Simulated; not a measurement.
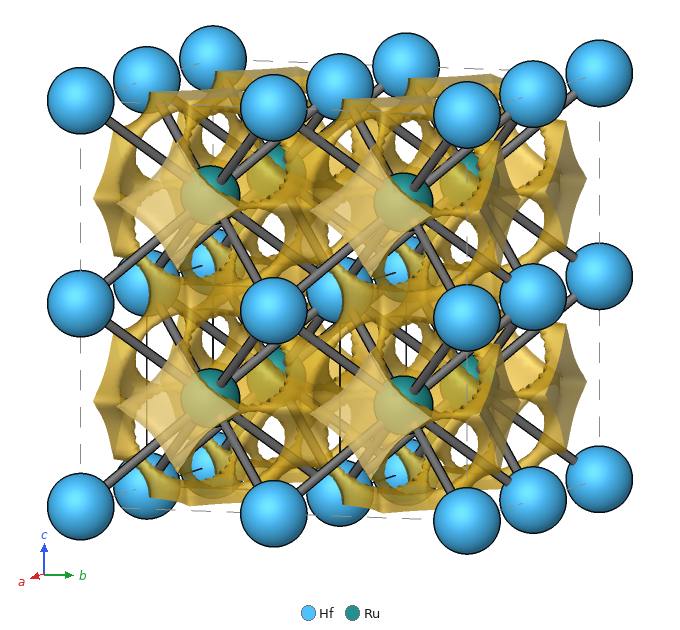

The yellow surface encloses the points that the centre of a probe sphere of radius 0.10 Å can occupy in HfRu (Pm-3m), computed on a grid of about 0.14 Å (2×2×2 cells shown, view slightly off an axis; pale faces close the region where the box cuts it).

Hard-sphere model; metallic radii: Hf 1.59 Å, Ru 1.34 Å.

Origin of the cell: the end point of a relaxation with DFT PBE, scalar-relativistic, plane waves, PAW.

```
Hf Ru
1.0
     3.24817    0.00000    0.00000
     0.00000    3.24817    0.00000
     0.00000    0.00000    3.24817
Hf Ru
1 1
Direct
  0.00000 0.00000 0.00000
  0.50000 0.50000 0.50000
```

> Do these regions connect?

Where they connect, they form a three-dimensional network.

> What share of the cell can the probe's centre reach?

About 10 % of the volume (3.6 Å³ of 34.3 Å³).

> Give the largest included and the largest free sphere.

The largest sphere that fits anywhere has a diameter of 0.74 Å; the largest that can travel through the crystal, about 0.4 Å.

> How does the connectivity change as the probe shrinks?

Below a radius of about 0.20 Å the space forms a three-dimensional network. These are grid estimates, good to about 0.05 Å.

A run of the PBE cell relaxation behind this (2 atoms in its input) took 33 s on one thread of Arm Neoverse V1. Launch command: `dft run input.yaml --threads 1 --pin off --max-ram 2560MiB --backend cpu --events-out ev --progress --plain --runs-dir out`. The host was shared, and the program was a development build.
